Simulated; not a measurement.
## Band-structure calculation of LiHF$_{2}$

- system: LiHF$_{2}$ (R-3m, 4 atoms in the cell)
- method: DFT, r2SCAN, plane waves, PAW, no spin polarisation

The structure derives from a Materials Project entry. The geometry comes from this level: r2scan-rvv10 (a point of a series of strains).

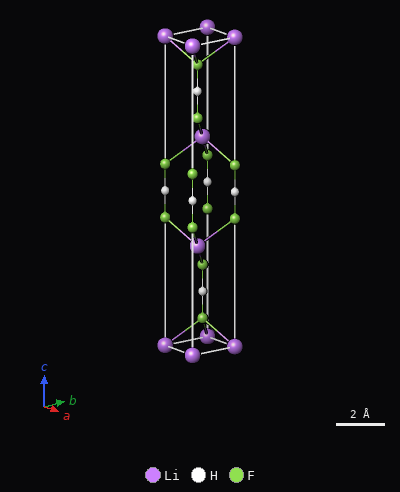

**Figure 1.** The structure as given in the input (ball-and-stick view of the cell 3 times as large as that of the calculation, set on its symmetry axes, seen slightly off an axis). An atom can appear more than once, as a periodic image. Near neighbours in the periodic cell (some may lie outside the picture): Li has 6 F at 1.99 Å; H has 2 F at 1.13 Å; F has 1 H at 1.13 Å and 3 Li at 1.99 Å.

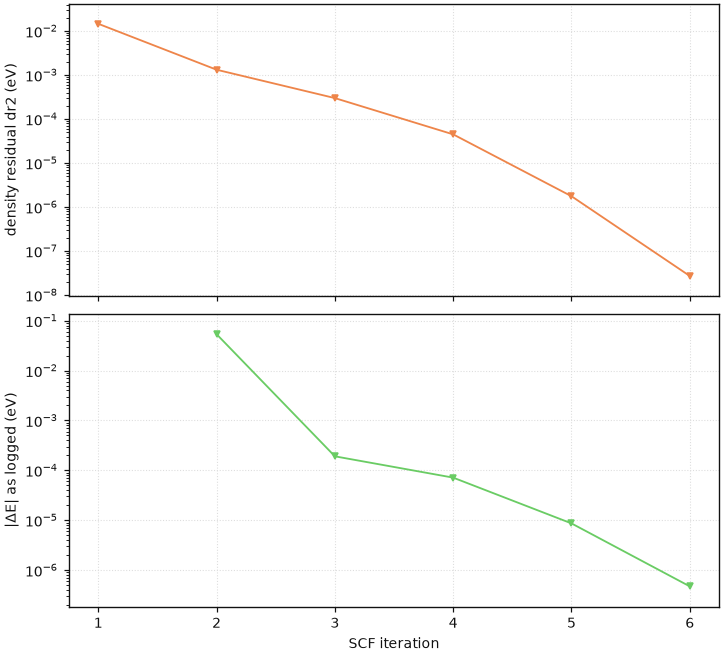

**Figure 2.** Convergence of the self-consistent field: density residual dr2 and size of the energy change against the SCF iteration. The residual falls at every step.

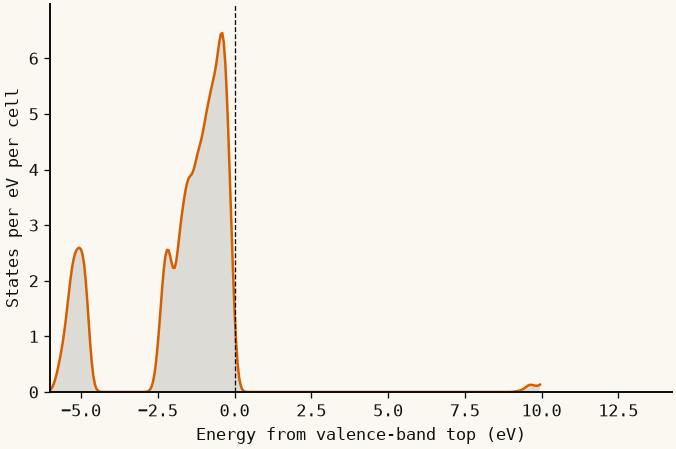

**Figure 3.** Density of states (the curve is built from the levels of the k mesh with Gaussians 0.3 eV wide, which also blur the band edges), with energies from the valence-band top. There is a gap of 9.24 eV on the k-point mesh. Small ripples come from the finite k-point mesh.

The input and output of the run follow.

The input
```yaml
crystal:
  lattice:
    - [1.467701147, 0.8473776523, 4.3644586948]
    - [-1.467701147, 0.8473776523, 4.3644586948]
    - [0.0, -1.6947553046, 4.3644586948]
  atoms:
    - { symbol: Li, position: [0.0, 0.0, 0.0] }
    - { symbol: H, position: [0.5, 0.5, 0.5] }
    - { symbol: F, position: [0.4133992817, 0.4133992817, 0.4133992817] }
    - { symbol: F, position: [0.5866007183, 0.5866007183, 0.5866007183] }
kpoints:
  mp_grid: { grid: [10, 10, 10] }
  band_path:
    path:
      - [0.0, 0.0, 0.0]
      - [0.5, 0.5, 0.5]
      - [0.8082027842, 0.1917972158, 0.5]
      - [0.5, -0.1917972158, 0.1917972158]
      - [0.5, 0.0, 0.0]
      - [0.3458986079, -0.3458986079, 0.0]
      - [0.6541013921, 0.0, 0.3458986079]
      - [0.5, 0.0, 0.5]
      - [0.385417, 0.447917, 0.447917]
    npoints: 1
hamiltonian:
  xc: r2scan
scf:
  occupations: { method: fixed }
  n_extra_bands: 5
output:
  forces: true
  stress: true
  eigenvalues: true
```

Command:
```bash
dft run input.yaml --threads 4 --pin off --max-ram 4608MiB --backend cpu --events-out ev --progress --plain --runs-dir out
```

What the program printed
```
basis.fft_grid_basis auto: the FFT boxes are laid along the combinations [[1, 0, -1], [0, 1, -1], [0, 0, 1]] of the cell's own vectors, 2.935, 2.935 and 4.682 Å long. The dense box has 24×24×36 points. Along the cell's own vectors, as sized, it would have 36×36×36, 2.25 times as many. Of the 12 symmetry operations that the crystal satisfies within crystal.symmetry.tolerance (time reversal apart; of a slab, those that keep its plane) the dense box along the cell's own vectors carries 12, and the one as laid loses 8 of those. basis.fft_grid_basis: typed keeps the cell's own vectors: state it where this run's energies or levels are differenced outside the engine with another run's, or held beside a run that keeps those vectors.
scf.n_extra_bands = 5 over 9 filled bands (N_el = 18.0): the run solves 14 bands
Engine: dft, aarch64-unknown-linux-gnu
Pseudopotentials: kind: paw
Pseudopotential: Li, paw, valence charge 3, recommended cutoff 500 eV (meta_gga), Li.paw
Pseudopotential: H, paw, valence charge 1, recommended cutoff 500 eV (meta_gga), H.paw
Pseudopotential: F, paw, valence charge 7, recommended cutoff 500 eV (meta_gga), F.paw
Functional definition: r2SCAN
  parameter k0 = 0.174
  parameter k1 = 0.065
  parameter a1 = 4.9479
  exchange = r2scan_x(k0 = k0, k1 = k1, a1 = a1)
  correlation = r2scan_c
Crystal: 4 atoms, lattice volume = 32.568 Å³
Basis set: ecut = 500 eV, 861 PW (Γ), FFT grids on a1−a3, a2−a3, a3, exchange–correlation on 96×96×144 points (64 copies of the dense FFT grid, shifted against one another)
Bands: 14, of which v1, the nominal top of the filled ones, is band 9 counted from 1 (8 counted from 0)
Symmetry: 12 space group operations
Space group: R-3m (ITA 166), of the structure as read, at distance tolerance 3.2e-5 Å
k-points: 116 of 1000
Non-local potential: Li, projectors of the file, l = 0: 3, l = 1: 2, l = 2: 1
Non-local potential: H, projectors of the file, l = 0: 2, l = 1: 1
Non-local potential: F, projectors of the file, l = 0: 2, l = 1: 2, l = 2: 1
PAW form: soft (Blöchl's): semilocal exchange-correlation on the pseudo side does not see the compensation charge
PAW frozen core: F, regenerated for the run's functional (the file was generated under x = pbe(κ = 0.804, μ = 0.2195149727645171), c = pbe(β = 0.06672455060314922))
PAW one-centre angular grid: Li, 302 points (default); XC on 327 of its mesh's 2665 points in the sphere
PAW one-centre angular grid: H, 302 points (default); XC on 160 Gauss nodes
PAW one-centre angular grid: F, 302 points (default); XC on 160 Gauss nodes
Initial density: superposition of atomic densities (neutral atoms: chi_scale 0, normalization atom), corrected by the library's trained network
Initial wavefunctions: pseudopotential atomic-orbital guess
Functional: x = r2scan, c = r2scan; τ floored in thin density (d = 2e-4 eV/Å³)
SCF iter   1: F=—  HF=-1844.571111 eV  |F-HF|=—  |Δ(HF+E_count)|=         —  Δρ=7.69e-3  dr2=1.46e-2  dr2_τ=8.67e-2  ethr=1.77e-3  ⟨swp⟩=4.1  Hψ=7989  notcnv=0  defer=277
preconditioner: auto → none  [insulator: Δε(μ)=9.425 eV  Ē_g=23.648 eV  n_scr=2 (ndim 8)  ℏωp=26.0 eV  f_vac=0.089  ε∞_Penn≈2.2]
SCF iter   2: F=—  HF=-1844.624681 eV  |F-HF|=—  |Δ(HF+E_count)|=   5.36e-2  Δρ=4.16e-3  dr2=1.32e-3  dr2_τ=5.17e-4  ethr=8.12e-5  ⟨swp⟩=3.0  Hψ=3964  notcnv=0  defer=348
SCF iter   3: F=—  HF=-1844.624872 eV  |F-HF|=—  |Δ(HF+E_count)|=   1.91e-4  Δρ=1.57e-3  dr2=2.99e-4  dr2_τ=5.58e-5  ethr=7.31e-6  ⟨swp⟩=2.0  Hψ=2400  notcnv=0  defer=348
SCF iter   4: F=—  HF=-1844.624943 eV  |F-HF|=—  |Δ(HF+E_count)|=   7.14e-5  Δρ=6.00e-4  dr2=4.48e-5  dr2_τ=6.90e-6  ethr=1.66e-6  ⟨swp⟩=2.0  Hψ=1711  notcnv=0  defer=347
SCF iter   5: F=—  HF=-1844.624952 eV  |F-HF|=—  |Δ(HF+E_count)|=   8.64e-6  Δρ=1.09e-4  dr2=1.76e-6  dr2_τ=2.07e-7  ethr=2.49e-7  ⟨swp⟩=1.3  Hψ=1678  notcnv=0  defer=117
SCF iter   6: F=-1844.624952 eV  HF=-1844.624952 eV  |F-HF|=1.74e-8  |Δ(HF+E_count)|=   4.72e-7  Δρ=1.52e-5  dr2=2.71e-8  dr2_τ=3.36e-9  ethr=5.56e-10  ⟨swp⟩=8.3  Hψ=9021  notcnv=0
SCF 1 converged in 6 iterations: F = -1844.624952 eV  dr2 = 2.71e-8
  greatest PAW one-centre occupation: 0.999 electrons in one spin orbital (limit 2), on the Li atom at site 0 (counted from 0), in its partial waves of l = 0
NSCF: frozen V_eff on 9 k-points
SCF converged after 6 iterations
Free energy (F): -1844.624952 eV
Harris-Foulkes:  -1844.624952 eV  (|F-HF|=1.74e-8)
Internal energy: -1844.624952 eV  (E = F + TS)
E sigma→0 (E₀):  -1844.624952 eV
Fermi energy:    -1.433029 eV
--- Per-component energies (eV) ---
  E_band       = -214.898443
  E_kinetic    = 453.601374
  E_local      = -1357.223003  (includes V_loc(G=0)·N_el)
  E_nonlocal   = 114.141953
  E_hartree    = 486.667150
  E_xc         = -178.705919
  E_vxc        = -261.963506  (∫ρ·V_xc dr)
  E_paw        = -428.924603  (= ΣΔE_a)
  E_vpaw       = -156.067544  (= ΣTr[D̂ρ^β])
  E_aug_tail   = 0.001734  (compensation charges beyond the density's cutoff)
  E_vtau       = 19.278381  (kinetic-family band-sum trace: ∫τ·v_τ [+ j·A + Jᵃ·Aᵃ] dr)
  E_ewald      = -934.120856
  E_core_change = -0.062783  (= ΣΔE_core)
  E_smearing   = -0.000000  (= −TS)
  E_closure    = 0.000000  (closes the sum)
  Σ components = -1844.624952   (vs F -1844.624952, Δ=0.00e0)
--- Forces (eV/Å), atoms counted from 1 ---
  atom   1  Li    -0.00000000     0.00000000     0.00000000
  atom   2  H      0.00000000    -0.00000000     0.00000000
  atom   3  F      0.00000000     0.00000000     0.02513804
  atom   4  F      0.00000000    -0.00000000    -0.02513804
  max |Σ_I F_I| component: 3.47e-18 eV/Å
--- Stress (GPa, compression-positive) ---
        0.897539       0.000000       0.000000
        0.000000       0.897539      -0.000000
        0.000000      -0.000000       0.568041
  P = ⅓ Tr σ = 0.7877 GPa (7.877 kbar)
--- Band table (eV; the first three rows and the last of 116) ---
  k-point 0: bands = ["-42.8918", "-23.6959", "-22.2163", "-7.2856", "-1.8474", "-1.8474", "-1.6422", "-1.6422", "-1.6243", "7.8021", "12.8950", "16.9783", "18.4170", "20.4325"]
  k-point 1: bands = ["-42.8890", "-23.6668", "-22.2026", "-7.2366", "-2.1130", "-1.8849", "-1.8084", "-1.6797", "-1.5916", "8.1169", "13.2257", "16.8483", "18.2893", "20.2365"]
  k-point 2: bands = ["-42.8815", "-23.5889", "-22.1674", "-7.1074", "-2.7028", "-2.1344", "-1.9777", "-1.7811", "-1.6557", "8.9222", "14.0865", "16.3657", "18.0668", "19.3330"]
  k-point 115: bands = ["-42.8916", "-23.4500", "-22.5486", "-6.1741", "-3.1652", "-2.0431", "-2.0431", "-1.4330", "-1.4330", "8.7684", "12.1756", "15.8924", "19.9793", "19.9793"]
```

File bands.tsv
```
# k_distance	band_0	band_1	band_2	band_3	band_4	band_5	band_6	band_7	band_8	band_9	band_10	band_11	band_12	band_13
# fermi_ev = -1.433029
# lock_threshold_ev = 1e-6
# [0, 0, 0] at k_distance = 0.000000
# [0.5, 0.5, 0.5] at k_distance = 0.719813
# [0.8082027842, 0.1917972158, 0.5] at k_distance = 2.039220
# [0.5, -0.1917972158, 0.1917972158] at k_distance = 2.554004
# [0.5, 0, 0] at k_distance = 3.375082
# [0.3458986079, -0.3458986079, 0] at k_distance = 4.154773
# [0.6541013921, 0, 0.3458986079] at k_distance = 4.643609
# [0.5, 0, 0.5] at k_distance = 5.303313
# [0.385417, 0.447917, 0.447917] at k_distance = 6.630041
# levels_relative_to = fermi_ev
# free_energy_ev = -1844.624952
# largest_residual_norms_ev = 1.633e-4 6.856e-4 8.626e-4 2.224e-4 2.452e-4 2.606e-4 2.561e-4 2.766e-4 1.911e-4 4.667e-4 7.226e-4 1.268e-3 1.120e-3 1.817e-3
0.000000	-41.458771	-22.262904	-20.783241	-5.852606	-0.414410	-0.414410	-0.209165	-0.209165	-0.191281	9.235090	14.328032	18.411322	19.850051	21.865552
0.719813	-41.458538	-22.017000	-21.115590	-4.741084	-1.732204	-0.610117	-0.610117	0.000000	0.000000	10.201419	13.608600	17.325398	21.412330	21.412330
2.039220	-41.425700	-21.826809	-20.726405	-5.008246	-1.990933	-1.868529	-1.541434	-0.895026	-0.486854	15.159474	15.681657	15.960255	17.067603	19.487802
2.554004	-41.425700	-21.826809	-20.726405	-5.008246	-1.990933	-1.868529	-1.541434	-0.895026	-0.486854	15.159474	15.681657	15.960255	17.067603	19.487802
3.375082	-41.429079	-21.939871	-20.645526	-5.337792	-2.511991	-1.484479	-0.743504	-0.641547	-0.438412	12.899660	14.847963	17.777392	19.545653	19.659463
4.154773	-41.425470	-21.833263	-20.713344	-5.037821	-2.098464	-1.810866	-1.251415	-1.180442	-0.436026	15.427056	15.432338	15.953265	17.034810	19.565945
4.643609	-41.425470	-21.833263	-20.713344	-5.037821	-2.098464	-1.810866	-1.251415	-1.180442	-0.436026	15.427056	15.432338	15.953265	17.034810	19.565945
5.303313	-41.429070	-21.809536	-20.814693	-4.828632	-2.585887	-1.574914	-1.185417	-0.981640	-0.154038	14.735566	15.371534	15.558531	17.659971	20.133287
6.630041	-41.457428	-22.024747	-21.085113	-4.817981	-1.631153	-0.673282	-0.638611	-0.072287	-0.000087	10.281619	13.696398	17.446290	21.156664	21.445327
```

Key numbers

```tsv
quantity	value
outcome	converged
space group (tolerance 0.01 Å)	R-3m (166)
electrons treated	18
free energy	−1844.6250 eV
Fermi energy	−1.433 eV
gap on the k-point mesh	9.24 eV
pressure	0.79 GPa
largest force (length of the vector)	0.025 eV/Å
hardware	4 threads of Arm Neoverse V2, 112 GiB of memory available, shared host
wall time	2.3 s (CPU time 7.9 s)
peak memory	0.43 GiB
```
